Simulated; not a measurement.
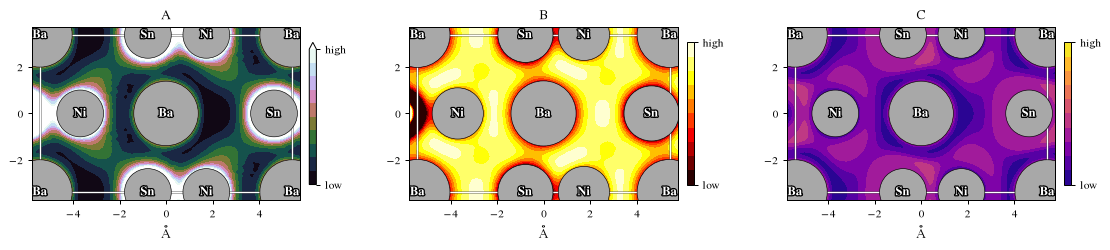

BaNiSn$_{3}$: 3 fields on the (110) plane of the conventional cell, with unlabelled colour scales. Grey discs cover the atomic cores.

Space group I4mm; a structure from a database of computed crystals, not necessarily the ambient phase; started from the database_107 prototype, which need not be the ambient phase; computed without spin polarisation.

The calculation used DFT PBEsol, scalar-relativistic, plane waves, PAW.

```cif
data_structure
_symmetry_space_group_name_H-M 'P 1'
_symmetry_Int_Tables_number 1
_cell_length_a 4.7805
_cell_length_b 4.7805
_cell_length_c 10.8502
_cell_angle_alpha 90.000
_cell_angle_beta 90.000
_cell_angle_gamma 90.000
_cell_volume 247.97
loop_
_atom_site_label
_atom_site_type_symbol
_atom_site_fract_x
_atom_site_fract_y
_atom_site_fract_z
_atom_site_occupancy
Ba1 Ba 0.00000 0.00000 0.00048 1
Ba2 Ba 0.50000 0.50000 0.50048 1
Ni1 Ni 0.00000 0.00000 0.66034 1
Ni2 Ni 0.50000 0.50000 0.16034 1
Sn1 Sn 0.50000 0.00000 0.24941 1
Sn2 Sn 0.00000 0.50000 0.74941 1
Sn3 Sn 0.00000 0.00000 0.42866 1
Sn4 Sn 0.50000 0.50000 0.92866 1
Sn5 Sn 0.00000 0.50000 0.24941 1
Sn6 Sn 0.50000 0.00000 0.74941 1
```

Match the panels to the quantities (electron localisation function, electrostatic potential energy of an electron and valence pseudo-density).

Answer. Panel A: valence pseudo-density. Panel B: electrostatic potential energy of an electron (low next to the atoms, rising into the space between them). Panel C: electron localisation function. From the grid: Ni–Sn (2.51 Å): ρ is about 0.4 e/Å³ halfway; the ELF is about 0.35 at the midpoint. Ba–Sn (3.47 Å): ρ at the midpoint is about 0.11 e/Å³; the ELF is about 0.15 at the midpoint; no shared electron pair shows on this line.

Cost: the PBEsol cell relaxation behind this (5 atoms in its input) took 12 min (wall time) on one thread of Arm Neoverse V1, with a peak memory of 0.95 GiB. The command was `dft run input.yaml --threads 1 --pin off --max-ram 2560MiB --backend cpu --events-out ev --progress --plain --runs-dir out`. The host was shared, and the program was a development build.
